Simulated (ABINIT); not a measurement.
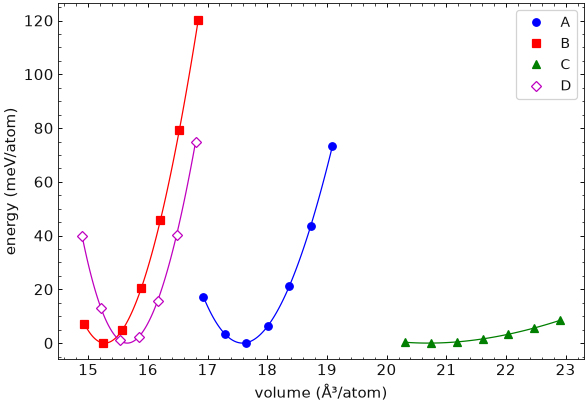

The picture above shows the energy against volume, with one curve for each element, for Li, Mo, Ta and W (all in space group Im-3m (No. 229)). The labels are replaced by letters.

Computed with ABINIT 10.8.3: plane-wave DFT, no spin polarisation; energies at scaled volumes of the given cell, shape and fractions fixed, counted from the fit's minimum, third-order Birch-Murnaghan fit. Level: AM05.

```json
{"setting": "occupations", "value": "Fermi–Dirac"}
{"setting": "smearing width", "value": "0.05 eV"}
{"setting": "potentials", "value": "JTH PAW PBE v2.0"}
```

Which letter stands for which compound?

A: Ta; B: Mo; C: Li; D: W.

Limits of the calculation: pressures at fixed basis lie under the slope of the energies; the cutoff is too low for a sound stress, which is left out (W).

Cost: 4 timed runs behind this (AM05 equation of state) took 27 to 56 s of wall time each, on one thread of Arm Neoverse V1 or Intel Xeon Platinum 8488C (Sapphire Rapids). Launch command: `abinit run.abi > log 2>&1`. The hosts were shared, so the times are rough.
